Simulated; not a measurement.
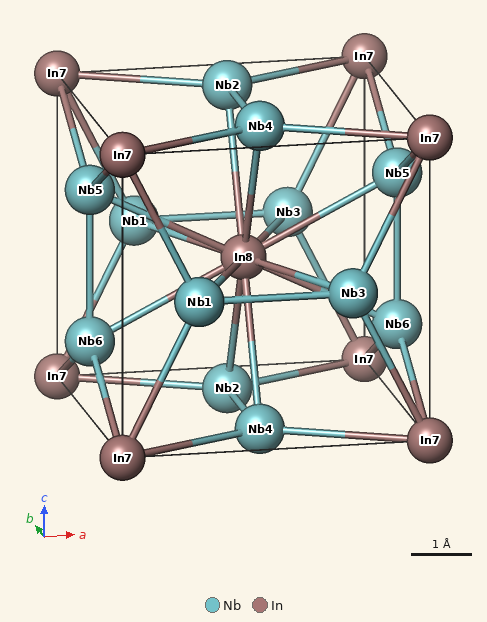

Fig. 1: The structure as given in the input (ball-and-stick view of the cell of the calculation, seen slightly off an axis; atoms are numbered from 1 in the order of the input).

**Two runs on Nb$_{3}$In**

System: Nb$_{3}$In (Pm-3n, 8 atoms in the cell).
Method of run 1: DFT with PBE, PAW plane waves, no spin polarisation.

The structure derives from an entry of the Crystallography Open Database. Text and figures count atoms from 1; the logs count them from 0 in places.

## The input, run 1
```yaml
crystal:
  lattice:
    - [5.264591, 0.0, 0.0]
    - [0.0, 5.264591, 0.0]
    - [0.0, 0.0, 5.264591]
  atoms:
    - { symbol: Nb, position: [0.25, 0.0, 0.5] }
    - { symbol: Nb, position: [0.5, 0.75, 0.0] }
    - { symbol: Nb, position: [0.75, 0.0, 0.5] }
    - { symbol: Nb, position: [0.5, 0.25, 0.0] }
    - { symbol: Nb, position: [0.0, 0.5, 0.75] }
    - { symbol: Nb, position: [0.0, 0.5, 0.25] }
    - { symbol: In, position: [0.0, 0.0, 0.0] }
    - { symbol: In, position: [0.5, 0.5, 0.5] }
  symmetry: { tolerance: 0.0003 }
kpoints:
  mp_grid: { grid: [4, 4, 4], shift: [0, 0, 0] }
magnetization:
  spin_polarized: false
scf:
  occupations: { method: fermi_dirac }
hamiltonian:
  pseudopotentials: { kind: paw }
  xc: pbe
basis:
  ecutwfc: 420
output:
  forces: true
  stress: true
  eigenvalues: true
relax:
  max_steps: 40
  cell: {}
```

Command:
```bash
dft run input.yaml --threads 1 --pin off --max-ram 2560MiB --backend cpu --events-out ev --progress --plain --runs-dir out
```

Hardware: 1 thread of Arm Neoverse V2, 24 GiB of memory available, shared host.

## Output, shortened to warnings, some set-up lines, iterations and results (run 1)
```
Basis set: ecut = 420 eV, 2897 PW (Γ), exchange–correlation on 72×72×72 points (8 copies of the dense FFT grid, shifted against one another)
Symmetry: 48 space group operations
k-points: 10 of 64
Initial density: superposition of atomic densities (neutral atoms: chi_scale 0, normalization atom), corrected by the library's trained network
[...]
SCF iter   1: F=—  HF=-38509.354185 eV  |F-HF|=—  |Δ(HF+E_count)|=         —  Δρ=6.81e-3  dr2=6.42e-2  ethr=1.77e-3  ⟨swp⟩=5.7  Hψ=2304  notcnv=0
SCF iter   2: F=—  HF=-38509.339506 eV  |F-HF|=—  |Δ(HF+E_count)|=   1.47e-2  Δρ=3.80e-3  dr2=2.09e-2  ethr=6.18e-5  ⟨swp⟩=1.0  Hψ=730  notcnv=0
SCF iter   3: F=—  HF=-38509.333069 eV  |F-HF|=—  |Δ(HF+E_count)|=   6.44e-3  Δρ=4.62e-4  dr2=1.43e-4  ethr=2.01e-5  ⟨swp⟩=2.2  Hψ=1013  notcnv=0
SCF iter   4: F=—  HF=-38509.333063 eV  |F-HF|=—  |Δ(HF+E_count)|=   5.31e-6  Δρ=6.90e-5  dr2=6.29e-6  ethr=1.38e-7  ⟨swp⟩=2.3  Hψ=1068  notcnv=0
SCF iter   5: F=—  HF=-38509.333219 eV  |F-HF|=—  |Δ(HF+E_count)|=   1.56e-4  Δρ=1.63e-5  dr2=1.99e-7  ethr=6.05e-9  ⟨swp⟩=2.0  Hψ=890  notcnv=0
[... 32 lines ...]
SCF iter   4: F=—  HF=-38509.421834 eV  |F-HF|=—  |Δ(HF+E_count)|=   1.08e-8  Δρ=4.38e-7  dr2=1.38e-10  ethr=1.12e-11  ⟨swp⟩=2.0  Hψ=878  notcnv=0
SCF iter   5: F=-38509.421834 eV  HF=-38509.421834 eV  |F-HF|=7.28e-12  |Δ(HF+E_count)|=  3.64e-11  Δρ=7.46e-8  dr2=5.82e-12  ethr=1.00e-12  ⟨swp⟩=1.0  Hψ=630  notcnv=0
SCF iter   6: F=-38509.421834 eV  HF=-38509.421834 eV  |F-HF|=7.28e-12  |Δ(HF+E_count)|=  7.28e-12  Δρ=1.75e-8  dr2=2.46e-13  ethr=1.00e-12  ⟨swp⟩=2.9  Hψ=1764  notcnv=0
SCF 5 converged in 6 iterations: F = -38509.421834 eV  dr2 = 2.46e-13
relax step   5: F+E_penalty+E_count = -38509.42183415 eV  Δ(F+E_penalty+E_count) = -1.316e-3 eV  max|allowed force component| = 2.836e-17 eV/Å  Δτ_max = 0.0000 Å  P = -0.021 …
basis re-selected at this cell: Δ(F+E_penalty+E_count) = -1.316e-3 eV, ΔP = -0.003 GPa vs the last step (what re-selecting the basis moved, of the pressure what is left beyond the Pulay correction that the steps carried, after the strain that the cell walked since its last selection, with what the …
SCF converged after 6 iterations
Free energy (F): -38509.421834 eV
Harris-Foulkes:  -38509.421834 eV  (|F-HF|=7.28e-12)
Internal energy: -38509.037036 eV  (E = F + TS)
E sigma→0 (E₀):  -38509.229435 eV
Entropy (-TS):   -0.384798 eV (-48.100 meV/atom)
Fermi energy:    16.412833 eV
--- Per-component energies (eV) ---
  E_band       = -409.418322
  E_kinetic    = 2853.092224
  E_local      = -6108.271960  (includes V_loc(G=0)·N_el)
  E_nonlocal   = 1452.333753
  E_hartree    = 2061.174409
  E_xc         = -1484.627336
  E_vxc        = -1477.722865  (∫ρ·V_xc dr)
  E_paw        = -26749.643417  (= ΣΔE_a)
  E_vpaw       = -1251.198378  (= ΣTr[D̂ρ^β])
  E_aug_tail   = 0.000103  (compensation charges beyond the density's cutoff)
  E_ewald      = -10533.094814
  E_smearing   = -0.384798  (= −TS)
  E_closure    = -0.000000  (closes the sum)
  Σ components = -38509.421834   (vs F -38509.421834, Δ=0.00e0)
--- Forces (eV/Å), atoms counted from 1 ---
  atom   1  Nb    -0.00000000    -0.00000000     0.00000000
  atom   2  Nb    -0.00000000    -0.00000000     0.00000000
  atom   3  Nb    -0.00000000     0.00000000    -0.00000000
  atom   4  Nb     0.00000000     0.00000000    -0.00000000
  atom   5  Nb    -0.00000000     0.00000000     0.00000000
  atom   6  Nb     0.00000000    -0.00000000     0.00000000
  atom   7  In     0.00000000    -0.00000000     0.00000000
  atom   8  In    -0.00000000     0.00000000    -0.00000000
  max |Σ_I F_I| component: 3.25e-17 eV/Å
--- Stress (GPa, compression-positive) ---
       -0.020878      -0.000000       0.000000
       -0.000000      -0.020878       0.000000
        0.000000       0.000000      -0.020878
  P = ⅓ Tr σ = -0.0209 GPa (-0.209 kbar)
--- Relaxed structure (4 steps of the walk, 3 accepted, 1 SCFs on fresh bases) ---
  F+E_penalty+E_count = -38509.42183415 eV   max|allowed force component| = 2.836e-17 eV/Å   (the final SCF, on the basis selected at the relaxed cell)
  cell:  # Å, volume = 151.1039 Å³
    - [5.326294767839733, -2.8888949165808538e-34, -9.950638046000717e-34]
[...]
```

The input of run 2 differs as follows (lines with − go, lines with + come):
```diff
-  mp_grid: { grid: [4, 4, 4], shift: [0, 0, 0] }
+  mp_grid: { grid: [3, 3, 3], shift: [0, 0, 0] }
+  write_density: true
+  write_potential: true
+  elf: true
+  volumetric_format: npy
```

How does run 2 compare with run 1?

The free energy of run 2 is 9.9 meV per atom lower, which measures how much it depends on this numerical setting. The volume per atom goes from 18.89 to 18.94 Å³. The SCF takes 31 iterations over all geometry steps against 32. The irreducible k-points go from 10 to 4. On the same kind of shared host run 2 took about 0.47 times as long.

## Output, shortened to warnings, some set-up lines, iterations and results (run 2)
```
Basis set: ecut = 420 eV, 2897 PW (Γ), exchange–correlation on 72×72×72 points (8 copies of the dense FFT grid, shifted against one another)
Symmetry: 48 space group operations
k-points: 4 of 27
Initial density: superposition of atomic densities (neutral atoms: chi_scale 0, normalization atom), corrected by the library's trained network
[...]
SCF iter   1: F=—  HF=-38509.394252 eV  |F-HF|=—  |Δ(HF+E_count)|=         —  Δρ=3.25e-3  dr2=6.11e-3  ethr=1.77e-3  ⟨swp⟩=5.8  Hψ=916  notcnv=0
SCF iter   2: F=—  HF=-38509.395638 eV  |F-HF|=—  |Δ(HF+E_count)|=   1.39e-3  Δρ=1.94e-3  dr2=2.27e-3  ethr=5.88e-6  ⟨swp⟩=2.0  Hψ=381  notcnv=0
SCF iter   3: F=—  HF=-38509.395781 eV  |F-HF|=—  |Δ(HF+E_count)|=   1.42e-4  Δρ=1.90e-4  dr2=4.35e-5  ethr=2.19e-6  ⟨swp⟩=1.0  Hψ=250  notcnv=0
SCF iter   4: F=—  HF=-38509.395937 eV  |F-HF|=—  |Δ(HF+E_count)|=   1.56e-4  Δρ=5.59e-5  dr2=3.94e-6  ethr=4.18e-8  ⟨swp⟩=2.0  Hψ=311  notcnv=0
SCF iter   5: F=-38509.395937 eV  HF=-38509.395937 eV  |F-HF|=3.83e-8  |Δ(HF+E_count)|=   3.29e-7  Δρ=8.04e-6  dr2=8.74e-8  ethr=3.79e-9  ⟨swp⟩=2.0  Hψ=325  notcnv=0
[... 31 lines ...]
SCF iter   4: F=—  HF=-38509.501293 eV  |F-HF|=—  |Δ(HF+E_count)|=   2.04e-8  Δρ=5.16e-7  dr2=1.99e-10  ethr=1.58e-11  ⟨swp⟩=2.0  Hψ=359  notcnv=0
SCF iter   5: F=-38509.501293 eV  HF=-38509.501293 eV  |F-HF|=1.46e-11  |Δ(HF+E_count)|=  2.18e-10  Δρ=8.37e-8  dr2=7.56e-12  ethr=1.00e-12  ⟨swp⟩=1.0  Hψ=252  notcnv=0
SCF iter   6: F=-38509.501293 eV  HF=-38509.501293 eV  |F-HF|=7.28e-12  |Δ(HF+E_count)|=    0.00e0  Δρ=1.98e-8  dr2=3.48e-13  ethr=1.00e-12  ⟨swp⟩=4.0  Hψ=1004  notcnv=0
SCF 5 converged in 6 iterations: F = -38509.501293 eV  dr2 = 3.48e-13
relax step   5: F+E_penalty+E_count = -38509.50129260 eV  Δ(F+E_penalty+E_count) = -1.592e-3 eV  max|allowed force component| = 3.441e-17 eV/Å  Δτ_max = 0.0000 Å  P = -0.030 …
basis re-selected at this cell: Δ(F+E_penalty+E_count) = -1.592e-3 eV, ΔP = -0.003 GPa vs the last step (what re-selecting the basis moved, of the pressure what is left beyond the Pulay correction that the steps carried, after the strain that the cell walked since its last selection, with what the …
SCF converged after 6 iterations
Free energy (F): -38509.501293 eV
Harris-Foulkes:  -38509.501293 eV  (|F-HF|=7.28e-12)
Internal energy: -38509.069688 eV  (E = F + TS)
E sigma→0 (E₀):  -38509.285491 eV
Entropy (-TS):   -0.431604 eV (-53.951 meV/atom)
Fermi energy:    16.327174 eV
--- Per-component energies (eV) ---
  E_band       = -412.259398
  E_kinetic    = 2853.355349
  E_local      = -6124.226690  (includes V_loc(G=0)·N_el)
  E_nonlocal   = 1452.677030
  E_hartree    = 2067.555220
  E_xc         = -1484.560732
  E_vxc        = -1477.633031  (∫ρ·V_xc dr)
  E_paw        = -26749.868845  (= ΣΔE_a)
  E_vpaw       = -1251.542563  (= ΣTr[D̂ρ^β])
  E_aug_tail   = 0.000100  (compensation charges beyond the density's cutoff)
  E_ewald      = -10524.001121
  E_smearing   = -0.431604  (= −TS)
  E_closure    = 0.000000  (closes the sum)
  Σ components = -38509.501293   (vs F -38509.501293, Δ=0.00e0)
--- Forces (eV/Å), atoms counted from 1 ---
  atom   1  Nb     0.00000000     0.00000000    -0.00000000
  atom   2  Nb     0.00000000     0.00000000     0.00000000
  atom   3  Nb    -0.00000000    -0.00000000     0.00000000
  atom   4  Nb    -0.00000000    -0.00000000    -0.00000000
  atom   5  Nb     0.00000000    -0.00000000     0.00000000
  atom   6  Nb    -0.00000000     0.00000000     0.00000000
  atom   7  In    -0.00000000    -0.00000000     0.00000000
  atom   8  In     0.00000000     0.00000000     0.00000000
  max |Σ_I F_I| component: 3.24e-17 eV/Å
--- Stress (GPa, compression-positive) ---
       -0.030476       0.000000       0.000000
        0.000000      -0.030476       0.000000
        0.000000       0.000000      -0.030476
  P = ⅓ Tr σ = -0.0305 GPa (-0.305 kbar)
--- Relaxed structure (4 steps of the walk, 3 accepted, 1 SCFs on fresh bases) ---
  F+E_penalty+E_count = -38509.50129260 eV   max|allowed force component| = 3.441e-17 eV/Å   (the final SCF, on the basis selected at the relaxed cell)
  cell:  # Å, volume = 151.4959 Å³
    - [5.330897170182772, 1.925929944387236e-34, 3.2098832406453924e-35]
[...]
```

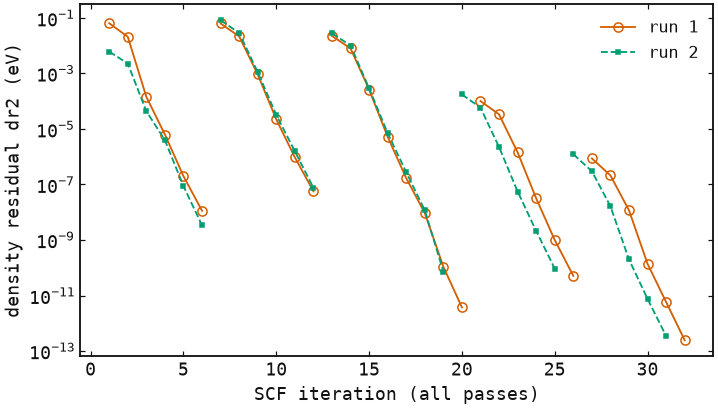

Fig. 2: Convergence of the two runs: density residual dr2 against the SCF iteration. A break in a curve parts two SCF passes. Run 1 takes 32 iterations in all, and run 2 takes 31.

## The two runs side by side

| quantity | run 1 | run 2 |
| --- | --- | --- |
| outcome | converged | converged |
| free energy per atom (eV) | −4813.6777 | −4813.6877 |
| energy per atom, smearing taken to zero (eV) | −4813.6537 | −4813.6607 |
| pressure (GPa) | −0.02 | −0.03 |
| volume per atom (Å³) | 18.89 | 18.94 |
| largest force (eV/Å) | 0.000 | 0.000 |
| SCF iterations | 32 | 31 |
| irreducible k-points | 10 | 4 |
| wall time (shared host) | 29 s | 14 s |

For run 2: These settings are looser than, or depart from, a standard set-up, so the numbers are not reference values for this system.
